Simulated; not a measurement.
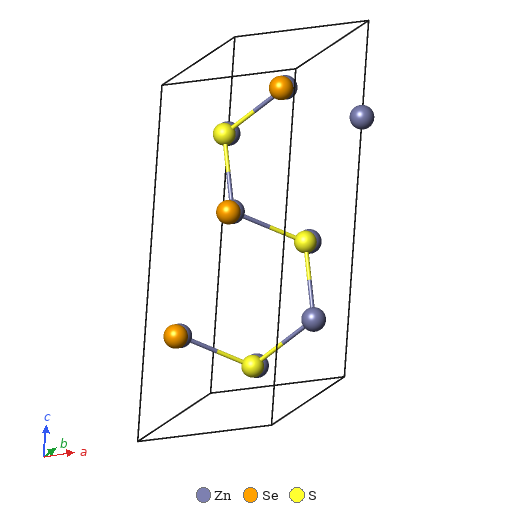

System: Zn₂SeS, space group R3m (No. 160). The picture shows the cell.

Structure:
```xyz
12
Lattice="1.9420 -3.3636 0.0000 1.9420 -1.1212 -6.3506 9.7100 3.3636 0.0000" Properties=species:S:1:pos:R:3 pbc="T T T"
Zn    9.0172    1.3297   -6.2761
Zn    3.1912   -2.0339   -6.2761
Zn    7.0752   -2.0339   -6.2761
Zn   10.9592    0.2085   -3.2463
Zn    5.1332   -3.1552   -3.2463
Zn    7.0752    0.2085   -3.2463
Se   10.9592    0.2085   -0.8062
Se    3.1912    0.2085   -0.8062
Se    7.0752    0.2085   -0.8062
S     9.0172    1.3297   -3.9603
S     3.1912   -2.0339   -3.9603
S     7.0752   -2.0339   -3.9603
```

Computed with an electronic-structure code: rigid slide of a crystal across a plane by tilting cell vector c, one fault a cell, unrelaxed, by plane-wave density functional theory with PAW datasets, free energies less that of the undisturbed cell; scalar-relativistic. Level: PBEsol, no spin polarisation.

wave cutoff 420 eV; k mesh 7×4×3; occupations Gaussian; smearing width 0.05 eV; k shift (0, 0, 0) (mesh steps); start relaxed; height of the cut 0 (fraction of cell vector c); slip vector (1, 1) (multiples of cell vectors a and b).

Predict the fault energy and shear traction against slip. The slip takes the values 0.0000, 0.1667, 0.3333, 0.5000, 0.6667.

The highest fault energy among the points, a lower bound to the barrier to rigid slip along this vector, is 6450 mJ/m² at slip 0.333; no local minimum, hence no metastable fault, shows among the points. The shear traction goes from 0.01 GPa at slip 0.0000 to −4.96 GPa at 0.6667, not monotonically, with a high of 63.32 GPa at 0.1667 and a low of −34.81 GPa at 0.5000.

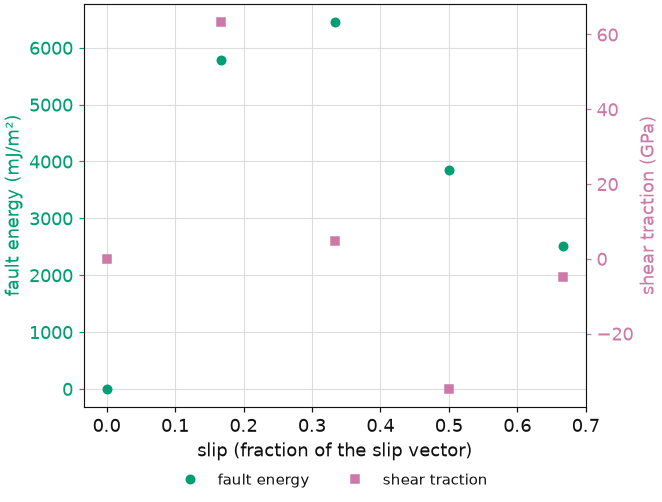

Limits of the calculation: atoms far too close at some points of the scan; gap closes along the scan on a mesh chosen for the insulator; odd k mesh can miss points on the zone edge.

Run times: 5 of the runs behind this (PBEsol single point; inputs of 12 atoms) took 36 to 42 s of wall time each (median 39 s), on 2 threads of AMD EPYC 7B13 (Zen 3). Launch command: `dft run input.yaml --threads 2 --pin off --max-ram 5120MiB --backend cpu --events-out ev --progress --plain --runs-dir out`. The hosts were shared, so the times are rough. The program was a development build.
